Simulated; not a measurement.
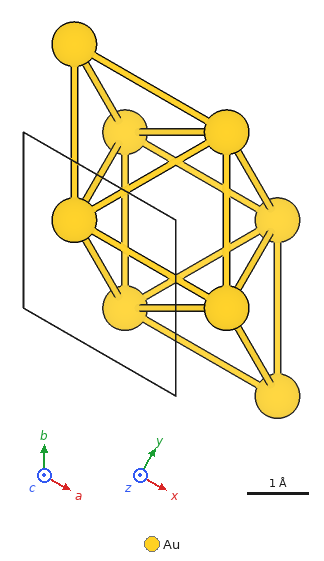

A crystal of Au (P6_3/mmc): the cell is strained equally along x and y and separately along z, with the atoms kept at their fractional coordinates. x, y and z are the Cartesian axes of the input. The picture shows the reference cell. Style: ball-and-stick. Shown: the cell of the calculation, repeated 2 × 2 × 1 with one cell outlined, along the c axis.

These are results of an electronic-structure code, DFT r2SCAN, scalar-relativistic, plane waves, PAW, not measurements. (plane-wave cutoff 500 eV; k-point mesh 24 × 24 × 12; occupations gaussian; smearing width 0.15 eV; no spin polarisation). Energies (free energies at the smearing named) are counted from the relaxed crystal.

```
Au
1.0
     2.89029    0.00000    0.00000
    -1.44515    2.50307    0.00000
     0.00000    0.00000    4.86472
Au
2
Direct
  0.33333 0.66667 0.75000
  0.66667 0.33333 0.25000
```

> Predict the energy profile on a grid with rows −0.050, −0.025, 0.000, 0.025, 0.050 and columns −0.050, −0.025, 0.000, 0.025, 0.050 (strain along x and y; strain along z).

Rows: strain along x and y; columns: strain along z; values in meV/atom.

|  | −0.050 | −0.025 | 0.000 | 0.025 | 0.050 |
| --- | --- | --- | --- | --- | --- |
| −0.050 | 236.4 | 164.6 | 115.6 | 85.4 | 70.3 |
| −0.025 | 97.1 | 51.6 | 25.7 | 14.2 | 14.5 |
| 0.000 | 29.1 | 6.0 | 0.0 | 6.3 | 21.7 |
| 0.025 | 14.3 | 10.4 | 20.8 | 42.1 | 70.9 |
| 0.050 | 36.8 | 50.5 | 75.4 | 109.0 | 148.9 |

In pairs of (strain along x and y; strain along z): the lowest computed point lies at (0.000, 0.000) (0.0 meV/atom), the highest at (−0.050, −0.050) (236.4 meV/atom). The valley is tilted: raising the in-plane strain is made harder by raising the strain along z. Over the ranges scanned the energy rises more along the first axis, the in-plane strain. The pressure runs from −14.5 GPa at (0.050, 0.050) to 36.1 GPa at (−0.050, −0.050).

Run times: 25 of the runs behind this (r2SCAN single point; inputs of 2 atoms) took 13 to 30 s of wall time each (median 15 s), on 1 to 2 threads of Intel Xeon Platinum 8259CL (Skylake/Cascade Lake) or Intel Xeon Platinum 8375C (Ice Lake). Launch command of the longest: `dft run input.yaml --threads 1 --pin off --max-ram 2560MiB --backend cpu --events-out ev --progress --plain --runs-dir out`. The hosts were shared, so the times are rough. The program was a development build.
